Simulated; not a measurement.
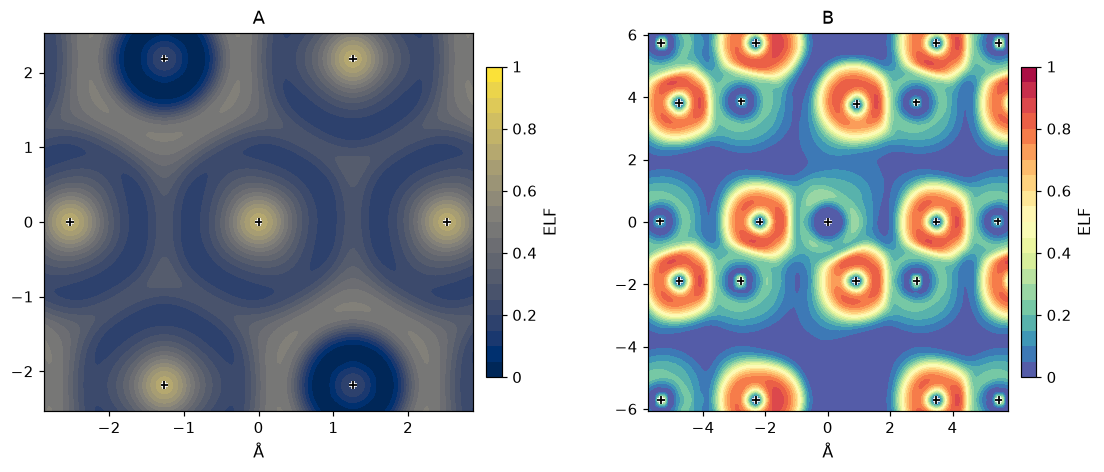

The ELF of 2 systems, each on a plane through atoms (crosses mark nuclei in the plane).

Level of theory: DFT PBE, scalar-relativistic, plane waves, PAW.

System 1: AlNi3, the (111) plane of the conventional cell. Space group Pm-3m; a structure from a database of computed crystals, not necessarily the ambient phase; spin-polarised.

```xyz
4
Lattice="3.5667 0.0000 0.0000 0.0000 3.5667 0.0000 0.0000 0.0000 3.5667" Properties=species:S:1:pos:R:3 pbc="T T T"
Al    0.0000    0.0000    0.0000
Ni    0.0000    1.7833    1.7833
Ni    1.7833    0.0000    1.7833
Ni    1.7833    1.7833    0.0000
```

System 2: In3Ga12N16 (cell charge −1, with a compensating background) (cell with a defect), the (110) plane of the calculation cell. Spin-polarised.

```cif
data_structure
_symmetry_space_group_name_H-M 'P 1'
_symmetry_Int_Tables_number 1
_cell_length_a 6.6071
_cell_length_b 6.6071
_cell_length_c 10.8308
_cell_angle_alpha 90.000
_cell_angle_beta 90.000
_cell_angle_gamma 120.000
_cell_volume 409.46
loop_
_atom_site_label
_atom_site_type_symbol
_atom_site_fract_x
_atom_site_fract_y
_atom_site_fract_z
_atom_site_occupancy
In1 In 0.49874 0.99747 0.99636 1
In2 In 0.00253 0.50126 0.99636 1
In3 In 0.49874 0.50126 0.99636 1
Ga1 Ga 0.83379 0.16621 0.25850 1
Ga2 Ga 0.33241 0.16621 0.25850 1
Ga3 Ga 0.83379 0.66759 0.25850 1
Ga4 Ga 0.33333 0.66667 0.25935 1
Ga5 Ga 0.83703 0.16297 0.74067 1
Ga6 Ga 0.32595 0.16297 0.74067 1
Ga7 Ga 0.83703 0.67405 0.74067 1
Ga8 Ga 0.33333 0.66667 0.73865 1
Ga9 Ga 0.00000 0.00000 0.50192 1
Ga10 Ga 0.50049 0.00097 0.49921 1
Ga11 Ga 0.99903 0.49951 0.49921 1
Ga12 Ga 0.50049 0.49951 0.49921 1
N1 N 0.82885 0.17115 0.08130 1
N2 N 0.34230 0.17115 0.08130 1
N3 N 0.82885 0.65770 0.08130 1
N4 N 0.33333 0.66667 0.07991 1
N5 N 0.83229 0.16771 0.55531 1
N6 N 0.33542 0.16771 0.55531 1
N7 N 0.83229 0.66458 0.55531 1
N8 N 0.33333 0.66667 0.55653 1
N9 N 0.00000 0.00000 0.31783 1
N10 N 0.49937 0.99874 0.31783 1
N11 N 0.00126 0.50063 0.31783 1
N12 N 0.49937 0.50063 0.31783 1
N13 N 0.00000 0.00000 0.78360 1
N14 N 0.50001 0.00002 0.79452 1
N15 N 0.99998 0.49999 0.79452 1
N16 N 0.50001 0.49999 0.79452 1
```

Which map belongs to which system?

Answer. Panel A is system 1, AlNi3: the plane holds Al and Ni. Al–Ni (2.52 Å): the ELF is about 0.40 at the midpoint. Panel B is system 2, In3Ga12N16: the plane holds In, Ga and N. Ga–N (1.92 Å): the ELF peaks at about 0.85 in the valence shell of N, 0.6 Å from its nucleus, and is about 0.50 at the midpoint.

Wall times: PBE relaxation (31 atoms), 52 s on 4 threads of Intel Xeon 6975P-C (Granite Rapids); PBE cell relaxation (4 atoms), 1.7 min on one thread of Arm Neoverse V1. Launch command of the longer: `dft run input.yaml --threads 1 --pin off --max-ram 2560MiB --backend cpu --events-out ev --progress --plain --runs-dir out`. The times give a sense of scale, and aren't a controlled comparison. The hosts were shared, so the times are rough. The program was a development build.
